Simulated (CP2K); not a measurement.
# Energy of Ni along an even scaling of the cell

System: Ni (Fm-3m, 1 atom in the cell).
Method: Kohn-Sham DFT of a periodic cell, PBEsol, GTH-PBE with UZH-TZVP basis (short-range sets on d metals), spin-polarised (CP2K 2026.2).

The 6 runs differ only in the geometry, by an even scaling of the cell at fixed fractional positions. The structure derives from a Materials Project entry.

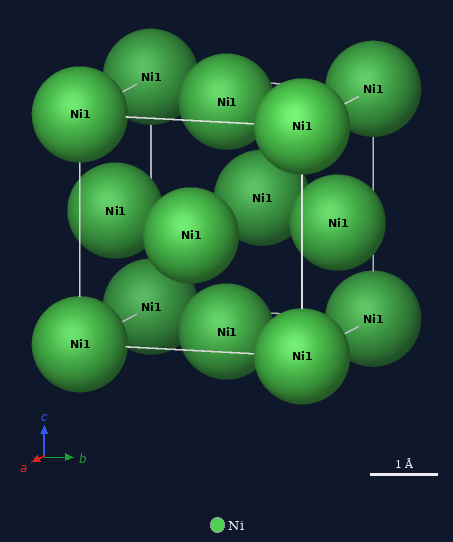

Figure 1. The structure of run 4 (spheres-only view of the cell 4 times as large as that of the calculation, set on its symmetry axes, seen slightly off an axis; atoms are numbered from 1 in the order of the input). An atom can appear more than once, as a periodic image.

**Input of run 4**
```
&GLOBAL
  PROJECT ni_eos
  RUN_TYPE ENERGY_FORCE
  PRINT_LEVEL LOW
&END GLOBAL
&FORCE_EVAL
  METHOD QS
  STRESS_TENSOR ANALYTICAL
  &DFT
    BASIS_SET_FILE_NAME BASIS_MOLOPT_UCL
    POTENTIAL_FILE_NAME GTH_POTENTIALS
    UKS T
    MULTIPLICITY 3
    WFN_RESTART_FILE_NAME previous-RESTART.kp
    &MGRID
      CUTOFF 600
      REL_CUTOFF 60
      NGRIDS 5
    &END MGRID
    &QS
      METHOD GPW
      EPS_DEFAULT 1.0E-10
    &END QS
    &KPOINTS
      SCHEME MONKHORST-PACK 13 13 13
      GAMMA_CENTERED T
      SYMMETRY T
      SYMMETRY_BACKEND SPGLIB
    &END KPOINTS
    &SCF
      SCF_GUESS RESTART
      EPS_SCF 1.0E-6
      MAX_SCF 150
      ADDED_MOS 11 13
      CHOLESKY OFF
      EPS_EIGVAL 1.0E-7
      &DIAGONALIZATION ON
        ALGORITHM STANDARD
      &END DIAGONALIZATION
      &MIXING ON
        METHOD PULAY_MIXING
        ALPHA 0.4
        BETA 1.5
        NBUFFER 6
      &END MIXING
      &SMEAR ON
        METHOD FERMI_DIRAC
        ELECTRONIC_TEMPERATURE [K] 580.226
      &END SMEAR
    &END SCF
    &XC
      &XC_FUNCTIONAL
        &PBE
          PARAMETRIZATION PBESOL
        &END PBE
      &END XC_FUNCTIONAL
    &END XC
    &PRINT
      &KPOINTS ON
      &END KPOINTS
      &MULLIKEN ON
      &END MULLIKEN
      &MO ON
        ENERGIES T
        OCCUPATION_NUMBERS T
        &EACH
          QS_SCF 0
        &END EACH
        ADD_LAST NUMERIC
      &END MO
    &END PRINT
  &END DFT
  &SUBSYS
    &CELL
      A 2.4735731865 0.0000000000 0.0000000000
      B 1.2367865932 2.1421772176 0.0000000000
      C 1.2367865932 0.7140590726 2.0196640494
      PERIODIC XYZ
    &END CELL
    &COORD
      Ni  0.0000000000 0.0000000000 0.0000000000
    &END COORD
    &KIND Ni
      BASIS_SET TZVP-MOLOPT-SR-GTH-q18
      POTENTIAL GTH-PBE-q18
      MAGNETIZATION 1.0
    &END KIND
    &PRINT
      &ATOMIC_COORDINATES ON
      &END ATOMIC_COORDINATES
      &CELL ON
      &END CELL
    &END PRINT
  &END SUBSYS
  &PRINT
    &FORCES ON
    &END FORCES
    &STRESS_TENSOR ON
    &END STRESS_TENSOR
  &END PRINT
&END FORCE_EVAL
```

Command:
```bash
OMP_NUM_THREADS=1 cp2k.psmp -i ni_eos.inp -o ni_eos.out
```

Lattice vectors (Å) and fractional positions of run 4:
```
   2.473573    0.000000    0.000000
   1.236787    2.142177    0.000000
   1.236787    0.714059    2.019664
Ni  0.000000  0.000000  0.000000
```

Run 3 differs from it as follows:
```diff
-      A 2.4735731865 0.0000000000 0.0000000000
-      B 1.2367865932 2.1421772176 0.0000000000
-      C 1.2367865932 0.7140590726 2.0196640494
+      A 2.4408067696 0.0000000000 0.0000000000
+      B 1.2204033847 2.1138006682 0.0000000000
+      C 1.2204033847 0.7046002228 1.9929103820
```

**Results, with one run withheld**

| run | volume per atom (Å³) | free energy per atom, from the lowest run given (meV) | pressure (GPa) |
| --- | --- | --- | --- |
| 1 | 9.862 | 17.64 | 13.99 |
| 2 | 10.072 | 3.34 | 7.96 |
| 3 | 10.282 | ? | ? |
| 4 | 10.702 | 0.00 | −6.28 |
| 5 | 10.912 | 10.74 | −10.04 |
| 6 | 11.122 | 26.11 | −13.37 |

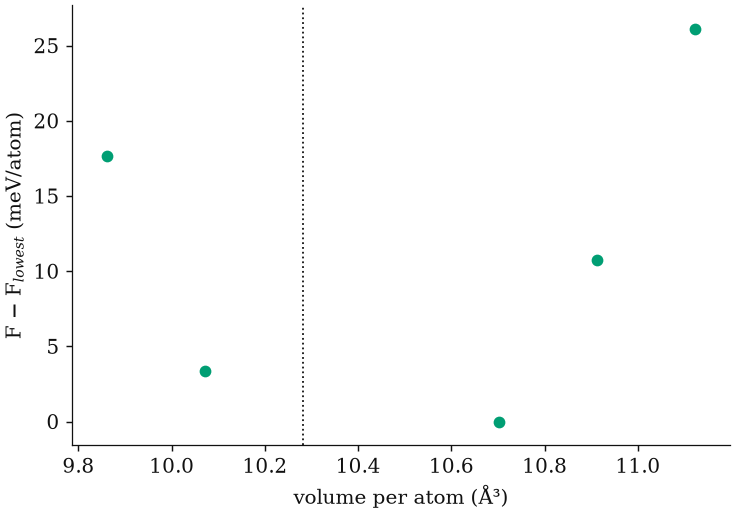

Figure 2. Free energy per atom of the runs given; the dotted line marks run 3.

Fit the runs given and predict run 3.

A cubic polynomial in V^(−2/3) (the Birch–Murnaghan form), fitted to the 5 runs given, misses them by at most 0.13 meV per atom. With x = V^(−2/3) − 0.20835 Å⁻², it reads F = −4.6671 − 1009.7 x + 3.8819e+05 x² − 8.3025e+05 x³ (meV per atom). At run 3 it gives −4.04 meV per atom, and the run itself gives −3.51. The slope of the fit gives a pressure −dF/dV of 3.08 GPa there, and the run prints 2.61 GPa. The two needn't agree exactly: the fit is approximate, and the printed stress carries an error of its own. The fit has its minimum at 10.417 Å³ per atom, where V d²F/dV² gives 231 GPa: the bulk modulus at this level, since symmetry fixes the shape and the positions. The fit misses that run by 0.53 meV per atom.

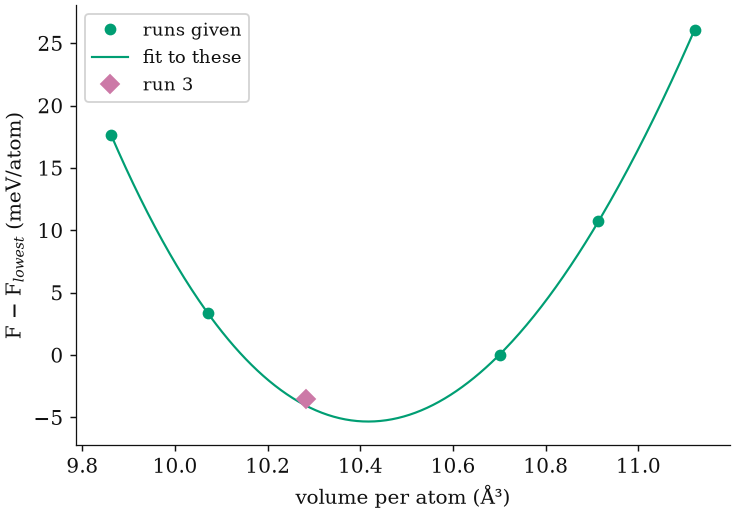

Figure 3. The fit and the withheld run.

**Some lines of the output (run 3)**
```
[...]
 CELL| Volume [angstrom^3]:                                            10.282180
 CELL_REF| Volume [angstrom^3]:                                        10.282180
                        Smear method:                                FERMI_DIRAC
  Step     Update method      Time    Convergence         Total energy    Change
  Fermi energy:                                                 0.50626864722917
  Total energy:                                              -169.10080622830537
  Total energy (extrapolated to T->0):                       -169.10058190932199
 MO| E(Fermi):            0.506269 a.u.         13.776270 eV
```

Timing: 6 timed runs behind this (PBEsol single point) needed 2.6 to 3 min of wall time each (median 2.6 min), on one thread of Arm Neoverse V1. The hosts were shared, so the times are rough.
